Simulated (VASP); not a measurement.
# Geometry relaxation of HfS3 (part 4 of 5)

Continued. System: HfS3 (P2₁/m, 8 atoms in the cell). Method: Kohn-Sham DFT of a periodic cell, PBE with D3(BJ), VASP PAW PBE potentials, recommended, no spin polarisation (VASP 6.6.1); cutoff 600 eV, 4×6×4 k-mesh, fermi-dirac of 0.02 eV. The structure derives from a Materials Project entry.

Geometry of the input (Å; fractional positions):
```
5.1340  0.0000  0.0000
0.0000  3.5989  0.0000
-1.2059  0.0000  9.0895
Hf 0.2856  0.7500  0.6514
Hf 0.7144  0.2500  0.3486
S  0.8757  0.7500  0.1782
S  0.1243  0.2500  0.8218
S  0.2377  0.2500  0.4481
S  0.7623  0.7500  0.5519
S  0.5272  0.2500  0.8220
S  0.4728  0.7500  0.1780
```

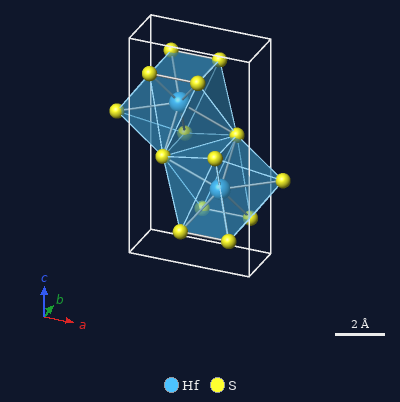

Figure 1. The structure as given in the input (polyhedral view of the cell of the calculation, seen slightly off an axis; polyhedra are completed across the faces of the cell).

Parts of OUTCAR, continued:
```
 k-point     3 :       0.5000    0.0000    0.0000
  band No.  band energies     occupation
      1     -26.1809      2.00000
      2     -26.1806      2.00000
      3     -26.0694      2.00000
      4     -26.0693      2.00000
      5     -25.9930      2.00000
      6     -25.9927      2.00000
      7     -10.5550      2.00000
      8     -10.4104      2.00000
      9      -7.8547      2.00000
     10      -7.8458      2.00000
     11      -6.8205      2.00000
     12      -6.6776      2.00000
     13      -0.7538      2.00000
     14      -0.3633      2.00000
     15       0.5318      2.00000
     16       0.5685      2.00000
     17       0.9272      2.00000
     18       1.0197      2.00000
     19       1.6800      2.00000
     20       1.7285      2.00000
     21       1.9671      2.00000
     22       2.0972      2.00000
     23       2.5540      2.00000
     24       2.5747      2.00000
     25       3.6143      2.00000
     26       4.0260      2.00000
     27       4.0330      2.00000
     28       4.0876      2.00000
     29       5.5513      0.00000
     30       5.8232      0.00000
     31       6.1278      0.00000
     32       6.1623      0.00000
     33       7.3837      0.00000

 k-point     4 :       0.0000    0.1667    0.0000
  band No.  band energies     occupation
      1     -26.1843      2.00000
      2     -26.1618      2.00000
      3     -26.1134      2.00000
      4     -26.1100      2.00000
      5     -25.9930      2.00000
      6     -25.9761      2.00000
      7     -10.7561      2.00000
      8     -10.4888      2.00000
      9      -8.3593      2.00000
     10      -7.1056      2.00000
     11      -5.7978      2.00000
     12      -5.7767      2.00000
     13      -1.5847      2.00000
     14      -1.4294      2.00000
     15      -0.5157      2.00000
     16      -0.2320      2.00000
     17      -0.1098      2.00000
     18       0.4940      2.00000
     19       0.7694      2.00000
     20       1.5749      2.00000
     21       1.6537      2.00000
     22       3.0684      2.00000
     23       3.2312      2.00000
     24       3.2651      2.00000
     25       3.4071      2.00000
     26       3.5959      2.00000
     27       3.7426      2.00000
     28       3.8074      2.00000
     29       6.3175      0.00000
     30       6.8088      0.00000
     31       8.1401      0.00000
     32       8.2971      0.00000
     33       8.5114      0.00000

 k-point     5 :       0.2500    0.1667    0.0000
  band No.  band energies     occupation
      1     -26.1810      2.00000
      2     -26.1648      2.00000
      3     -26.1136      2.00000
      4     -26.1109      2.00000
      5     -25.9924      2.00000
      6     -25.9805      2.00000
      7     -10.6180      2.00000
      8     -10.3983      2.00000
      9      -8.1706      2.00000
     10      -7.3154      2.00000
     11      -6.3438      2.00000
     12      -6.2211      2.00000
     13      -1.0071      2.00000
     14      -0.6640      2.00000
     15      -0.1244      2.00000
     16       0.1183      2.00000
     17       0.2742      2.00000
     18       0.5806      2.00000
     19       0.7040      2.00000
     20       1.7117      2.00000
     21       1.8401      2.00000
     22       2.0469      2.00000
     23       2.8433      2.00000
     24       3.0174      2.00000
     25       3.2280      2.00000
     26       3.5370      2.00000
     27       3.7353      2.00000
     28       3.9340      2.00000
     29       6.5429      0.00000
     30       6.7474      0.00000
     31       7.2562      0.00000
     32       7.3867      0.00000
     33       7.9750      0.00000

 [... the levels of 18 k-points are left out ...]

 k-point    24 :      -0.2500    0.3333    0.2500
  band No.  band energies     occupation
      1     -26.2032      2.00000
      2     -26.1980      2.00000
      3     -26.1604      2.00000
      4     -26.1471      2.00000
      5     -25.9815      2.00000
      6     -25.9746      2.00000
      7     -10.3566      2.00000
      8     -10.2499      2.00000
      9      -7.8814      2.00000
     10      -7.2508      2.00000
     11      -6.2183      2.00000
     12      -6.1410      2.00000
     13      -1.0222      2.00000
     14      -0.4822      2.00000
     15      -0.3517      2.00000
     16      -0.0069      2.00000
     17       0.1267      2.00000
     18       0.3437      2.00000
     19       0.6270      2.00000
     20       1.1875      2.00000
     21       1.4479      2.00000
     22       1.6413      2.00000
     23       2.3473      2.00000
     24       2.6406      2.00000
     25       2.8225      2.00000
     26       3.0019      2.00000
     27       3.4075      2.00000
     28       3.4417      2.00000
     29       7.2733      0.00000
     30       7.4969      0.00000
     31       7.6528      0.00000
     32       7.7697      0.00000
     33       7.8952      0.00000

 [... further k-points ...]

[... ionic steps 4 to 30 ...]

--------------------------------------- Ionic step       31  -------------------------------------------

 number of electron      55.9999994 magnetization

------------------------ aborting loop because EDIFF is reached ----------------------------------------

 Edisp (eV)   -2.83731

 E8    (eV) :    -1.1807

  FORCE on cell =-STRESS in cart. coord.  units (eV):
  Direction    XX          YY          ZZ          XY          YZ          ZX
  --------------------------------------------------------------------------------------
  -------------------------------------------------------------------------------------
  Total      -0.04657     0.02275     0.02404     0.00000     0.00000     0.00997
  in kB      -0.46845     0.22881     0.24177     0.00000     0.00000     0.10026
  external pressure =        0.00 kB  Pullay stress =        0.00 kB

 VOLUME and BASIS-vectors are now :
 -----------------------------------------------------------------------------
  energy-cutoff  :      600.00
  volume of cell :      159.29
      direct lattice vectors                 reciprocal lattice vectors
     5.059776124  0.000000000  0.015028549     0.197559792  0.000000000  0.026062395
     0.000000000  3.573139073  0.000000000     0.000000000  0.279865961  0.000000000
    -1.161877350  0.000000000  8.807335209    -0.000337110  0.000000000  0.113497249

 POSITION                                       TOTAL-FORCE (eV/Angst)
 -----------------------------------------------------------------------------------
      0.67929      2.67985      5.78132        -0.002775     -0.000000      0.005397
      3.21861      0.89328      3.04104         0.002775      0.000000     -0.005397
      4.25034      2.67985      1.48022        -0.006825      0.000000     -0.001616
     -0.35244      0.89328      7.34214         0.006825     -0.000000      0.001616
      0.68410      0.89328      3.92371         0.000001      0.000000     -0.005060
      3.21380      2.67985      4.89866        -0.000001      0.000000      0.005060
      1.73258      0.89328      7.31520        -0.011471      0.000000      0.001021
      2.16532      2.67985      1.50716         0.011471      0.000000     -0.001021
 -----------------------------------------------------------------------------------
    total drift:                               -0.000000     -0.000000     -0.000000

  FREE ENERGIE OF THE ION-ELECTRON SYSTEM (eV)
  ---------------------------------------------------
  free  energy   TOTEN  =       -56.9164566122 eV

  energy  without entropy=      -56.9164566122  energy(sigma->0) =      -56.91645661

--------------------------------------- Ionic step       32  -------------------------------------------

 number of electron      55.9999994 magnetization

------------------------ aborting loop because EDIFF is reached ----------------------------------------

 Edisp (eV)   -2.83732

 E8    (eV) :    -1.1807

  FORCE on cell =-STRESS in cart. coord.  units (eV):
  Direction    XX          YY          ZZ          XY          YZ          ZX
  --------------------------------------------------------------------------------------
  -------------------------------------------------------------------------------------
  Total      -0.01113     0.01912     0.00441     0.00000     0.00000     0.00452
  in kB      -0.11190     0.19235     0.04438     0.00000     0.00000     0.04542
  external pressure =        0.04 kB  Pullay stress =        0.00 kB

 VOLUME and BASIS-vectors are now :
 -----------------------------------------------------------------------------
  energy-cutoff  :      600.00
  volume of cell :      159.29
      direct lattice vectors                 reciprocal lattice vectors
     5.059095340  0.000000000  0.015887522     0.197582066  0.000000000  0.026026068
     0.000000000  3.573199580  0.000000000     0.000000000  0.279861222  0.000000000
    -1.160228121  0.000000000  8.808102352    -0.000356387  0.000000000  0.113484888

 POSITION                                       TOTAL-FORCE (eV/Angst)
 -----------------------------------------------------------------------------------
      0.67964      2.67990      5.78251        -0.001217      0.000000     -0.002001
      3.21923      0.89330      3.04148         0.001217      0.000000      0.002001
      4.25019      2.67990      1.48028         0.000742      0.000000     -0.001689
     -0.35133      0.89330      7.34371        -0.000742      0.000000      0.001689
      0.68479      0.89330      3.92432         0.000147      0.000000     -0.002341
      3.21408      2.67990      4.89967        -0.000147      0.000000      0.002341
      1.73326      0.89330      7.31573        -0.005114     -0.000000      0.002363
      2.16561      2.67990      1.50826         0.005114      0.000000     -0.002363
 -----------------------------------------------------------------------------------
    total drift:                                0.000000      0.000000     -0.000000

  FREE ENERGIE OF THE ION-ELECTRON SYSTEM (eV)
  ---------------------------------------------------
  free  energy   TOTEN  =       -56.9164732206 eV

  energy  without entropy=      -56.9164732206  energy(sigma->0) =      -56.91647322

--------------------------------------- Ionic step       33  -------------------------------------------

 number of electron      55.9999994 magnetization

 Free energy of the ion-electron system (eV)
  ---------------------------------------------------
  ext. energy  EPLUGINS =         0.00000000
  ---------------------------------------------------
  free energy    TOTEN  =       -54.07915164 eV

  energy without entropy =      -54.07915164  energy(sigma->0) =      -54.07915164

 E-fermi :   4.9391     XC(G=0): -10.0842     alpha+bet :-11.0596

 val. band max:        4.4470041955   @ k =   0.2500   0.0000   0.0000
 cond. band min:       5.4876415713   @ k =   0.0000   0.0000   0.5000
 fundamental gap:      1.0406373758
 Fermi energy:         4.9391198295

 k-point     1 :       0.0000    0.0000    0.0000
  band No.  band energies     occupation
      1     -26.0630      2.00000
      2     -26.0325      2.00000
      3     -25.9378      2.00000
      4     -25.9300      2.00000
      5     -25.8690      2.00000
      6     -25.8483      2.00000
      7     -10.7981      2.00000
      8     -10.4177      2.00000
      9      -8.3610      2.00000
     10      -7.0244      2.00000
     11      -5.7104      2.00000
     12      -5.6749      2.00000
     13      -1.6253      2.00000
     14      -1.2311      2.00000
     15      -0.4933      2.00000
     16      -0.2262      2.00000
     17      -0.1227      2.00000
     18       0.8898      2.00000
     19       1.1025      2.00000
     20       1.8830      2.00000
     21       2.3258      2.00000
     22       3.3485      2.00000
     23       3.7845      2.00000
     24       3.8803      2.00000
     25       3.9843      2.00000
     26       4.1225      2.00000
     27       4.3461      2.00000
     28       4.3605      2.00000
     29       5.5271      0.00000
     30       6.2429      0.00000
     31       8.2521      0.00000
     32       8.2954      0.00000
     33       8.6693      0.00000

 k-point     2 :       0.2500    0.0000    0.0000
  band No.  band energies     occupation
      1     -26.0591      2.00000
      2     -26.0375      2.00000
      3     -25.9366      2.00000
      4     -25.9310      2.00000
      5     -25.8679      2.00000
      6     -25.8533      2.00000
      7     -10.6488      2.00000
      8     -10.3381      2.00000
      9      -8.1674      2.00000
     10      -7.2749      2.00000
     11      -6.2681      2.00000
     12      -6.0930      2.00000
     13      -1.0251      2.00000
     14      -0.6730      2.00000
     15      -0.0567      2.00000
     16       0.1820      2.00000
     17       0.5755      2.00000
     18       0.9728      2.00000
     19       1.1363      2.00000
     20       1.7863      2.00000
     21       2.3871      2.00000
     22       2.7238      2.00000
     23       2.9505      2.00000
     24       3.3512      2.00000
     25       4.0014      2.00000
     26       4.1256      2.00000
     27       4.2213      2.00000
     28       4.4470      2.00000
     29       5.8026      0.00000
     30       6.2627      0.00000
     31       7.2043      0.00000
     32       7.5397      0.00000
     33       7.8981      0.00000

 k-point     3 :       0.5000    0.0000    0.0000
  band No.  band energies     occupation
      1     -26.0496      2.00000
      2     -26.0482      2.00000
      3     -25.9338      2.00000
      4     -25.9337      2.00000
      5     -25.8632      2.00000
      6     -25.8618      2.00000
      7     -10.4531      2.00000
      8     -10.2754      2.00000
      9      -7.7554      2.00000
     10      -7.7438      2.00000
     11      -6.6904      2.00000
     12      -6.4986      2.00000
     13      -0.6605      2.00000
     14      -0.2230      2.00000
     15       0.6570      2.00000
     16       0.6916      2.00000
     17       1.0688      2.00000
     18       1.1655      2.00000
     19       1.7578      2.00000
     20       1.8430      2.00000
     21       2.0210      2.00000
     22       2.2235      2.00000
     23       2.6638      2.00000
     24       2.7225      2.00000
     25       3.7705      2.00000
     26       4.1754      2.00000
     27       4.2487      2.00000
     28       4.2728      2.00000
     29       5.6763      0.00000
     30       6.0271      0.00000
     31       6.2381      0.00000
     32       6.2596      0.00000
     33       7.5313      0.00000

 k-point     4 :       0.0000    0.1667    0.0000
  band No.  band energies     occupation
      1     -26.0527      2.00000
      2     -26.0289      2.00000
      3     -25.9787      2.00000
      4     -25.9747      2.00000
      5     -25.8633      2.00000
      6     -25.8453      2.00000
      7     -10.6518      2.00000
      8     -10.3410      2.00000
      9      -8.2718      2.00000
     10      -7.0168      2.00000
     11      -5.6473      2.00000
     12      -5.6167      2.00000
     13      -1.4552      2.00000
     14      -1.2846      2.00000
     15      -0.3558      2.00000
     16      -0.1508      2.00000
     17      -0.0127      2.00000
     18       0.6563      2.00000
     19       0.9491      2.00000
     20       1.6513      2.00000
     21       1.7600      2.00000
     22       3.2028      2.00000
     23       3.3450      2.00000
     24       3.3726      2.00000
     25       3.5830      2.00000
     26       3.7285      2.00000
     27       3.8796      2.00000
     28       3.9486      2.00000
     29       6.4421      0.00000
     30       6.9285      0.00000
     31       8.2210      0.00000
     32       8.4684      0.00000
     33       8.6398      0.00000

 k-point     5 :       0.2500    0.1667    0.0000
  band No.  band energies     occupation
      1     -26.0492      2.00000
      2     -26.0321      2.00000
      3     -25.9788      2.00000
      4     -25.9758      2.00000
      5     -25.8625      2.00000
      6     -25.8498      2.00000
      7     -10.5140      2.00000
      8     -10.2564      2.00000
      9      -8.0807      2.00000
     10      -7.2202      2.00000
     11      -6.2006      2.00000
     12      -6.0472      2.00000
     13      -0.9032      2.00000
     14      -0.5550      2.00000
     15       0.0253      2.00000
     16       0.2493      2.00000
     17       0.3775      2.00000
     18       0.7316      2.00000
     19       0.8714      2.00000
     20       1.8193      2.00000
     21       1.9224      2.00000
     22       2.1573      2.00000
     23       2.9540      2.00000
     24       3.1634      2.00000
     25       3.3944      2.00000
     26       3.6730      2.00000
     27       3.8816      2.00000
     28       4.0603      2.00000
     29       6.6628      0.00000
     30       6.8644      0.00000
     31       7.4075      0.00000
     32       7.5736      0.00000
     33       8.0979      0.00000

 [... the levels of 18 k-points are left out ...]

 k-point    24 :      -0.2500    0.3333    0.2500
  band No.  band energies     occupation
      1     -26.0692      2.00000
      2     -26.0639      2.00000
      3     -26.0282      2.00000
      4     -26.0145      2.00000
      5     -25.8514      2.00000
      6     -25.8440      2.00000
      7     -10.2456      2.00000
      8     -10.1160      2.00000
      9      -7.7895      2.00000
     10      -7.1580      2.00000
     11      -6.0628      2.00000
     12      -5.9636      2.00000
     13      -0.9113      2.00000
     14      -0.3815      2.00000
     15      -0.2311      2.00000
     16       0.1139      2.00000
     17       0.2406      2.00000
     18       0.4834      2.00000
     19       0.7818      2.00000
     20       1.3144      2.00000
     21       1.5554      2.00000
     22       1.7359      2.00000
     23       2.4856      2.00000
     24       2.8008      2.00000
     25       2.9241      2.00000
     26       3.1171      2.00000
     27       3.5529      2.00000
     28       3.5803      2.00000
     29       7.4284      0.00000
     30       7.6513      0.00000
     31       7.8006      0.00000
     32       7.9166      0.00000
     33       8.0412      0.00000

 [... further k-points ...]

------------------------ aborting loop because EDIFF is reached ----------------------------------------

 Edisp (eV)   -2.83732

 E8    (eV) :    -1.1807

  FORCE on cell =-STRESS in cart. coord.  units (eV):
  Direction    XX          YY          ZZ          XY          YZ          ZX
  --------------------------------------------------------------------------------------
  -------------------------------------------------------------------------------------
  Total       0.00094     0.01829    -0.00203     0.00000     0.00000     0.00288
  in kB       0.00942     0.18398    -0.02038     0.00000     0.00000     0.02896
  external pressure =        0.06 kB  Pullay stress =        0.00 kB

 VOLUME and BASIS-vectors are now :
 -----------------------------------------------------------------------------
  energy-cutoff  :      600.00
  volume of cell :      159.29
      direct lattice vectors                 reciprocal lattice vectors
     5.058855123  0.000000000  0.016190613     0.197589930  0.000000000  0.026013250
     0.000000000  3.573220930  0.000000000     0.000000000  0.279859550  0.000000000
    -1.159646187  0.000000000  8.808373039    -0.000363189  0.000000000  0.113480529

 POSITION                                       TOTAL-FORCE (eV/Angst)
 -----------------------------------------------------------------------------------
      0.67976      2.67992      5.78292        -0.000713      0.000000     -0.004588
      3.21945      0.89331      3.04164         0.000713      0.000000      0.004588
      4.25014      2.67992      1.48030         0.003420      0.000000     -0.001698
     -0.35093      0.89331      7.34426        -0.003420     -0.000000      0.001698
      0.68503      0.89331      3.92453         0.000205      0.000000     -0.001365
      3.21418      2.67992      4.90003        -0.000205      0.000000      0.001365
      1.73349      0.89331      7.31591        -0.002875      0.000000      0.002822
      2.16571      2.67992      1.50865         0.002875      0.000000     -0.002822
 -----------------------------------------------------------------------------------
    total drift:                               -0.000000      0.000000     -0.000000

  FREE ENERGIE OF THE ION-ELECTRON SYSTEM (eV)
  ---------------------------------------------------
  free  energy   TOTEN  =       -56.9164744490 eV

  energy  without entropy=      -56.9164744490  energy(sigma->0) =      -56.91647445

 reached required accuracy - stopping structural energy minimisation
```

The PBE+D3(BJ) cell relaxation behind this (8 atoms in its input) took 39 min of wall time on one MPI rank of Intel Xeon 6975P-C (Granite Rapids). Command: `mpirun -np 1 vasp_std > vasp.out`. The host was shared with other jobs, which can slow a run.
